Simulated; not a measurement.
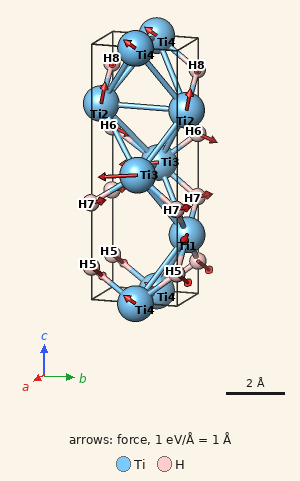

Starting geometry of solid TiH (set up in P1) (coarse preliminary run) with the computed forces as red arrows. Style: ball-and-stick. Shown: the cell of the calculation, slightly off an axis.

These are results of an electronic-structure code, DFT PBE, scalar-relativistic, plane waves, PAW, not measurements. Settings: plane-wave cutoff 420 eV; k-point mesh 8 × 8 × 4; occupations gaussian; smearing width 0.2 eV; no spin polarisation; cell and atoms relaxed; force threshold 0.025 eV/Å; at most 60 steps.

Question: What follows when this structure is relaxed?

Answer: It isn't relaxed: the largest force vector, on Ti1, is 1.49 eV/Å. The final displacements follow the starting forces only in part (cosine between the two patterns 0.78). Ti1 moves most relative to the cell: 0.13 Å roughly along [2 1 0]. Largest moves by element: Ti 0.13 Å, H 0.08 Å. The drawn cell changes as follows: a 2.923 → 2.949 Å (+0.9 %), b 3.024 → 2.949 Å (−2.5 %), c 8.949 → 9.205 Å (+2.9 %), α 92.6° → 90.0°, γ 92.4° → 92.8°; the volume changes by +1.3 %. Among the contacts that change: Ti2–Ti3 2.909 → 3.139 Å, Ti2–Ti3 (another image) 2.913 → 3.071 Å, Ti3–H6 2.025 → 1.870 Å, Ti1–H5 1.726 → 1.870 Å. Among the angles between lasting bonds that change: Ti4–H8–Ti4 109.3° → 104.1°, Ti2–H8–Ti4 105.4° → 110.4°, Ti2–H6–Ti3 109.4° → 114.1°. The space group (tolerance 0.01 Å) goes from P1 (No. 1) to Cccm (No. 66). After 3 accepted moves (4 points after the start) the energy has fallen by 0.346 eV per cell of the calculation. Largest force component: 1.5 eV/Å at the start, 0.00092 eV/Å at the end. The pressure goes from 3.41 to 0.01 GPa. At 1 point the geometry stayed and the basis and grid were re-selected for the new cell (energy shift of 1.2 meV per cell of the calculation at most each time).

Run time: the PBE cell relaxation behind this (8 atoms in its input) needed 1.8 min of wall time on one thread of Intel Xeon Platinum 8488C (Sapphire Rapids), with a peak memory of 0.56 GiB. Command: `dft run input.yaml --threads 1 --pin off --max-ram 2560MiB --backend cpu --events-out ev --progress --plain --runs-dir out`. The host was shared, and the program was a development build.
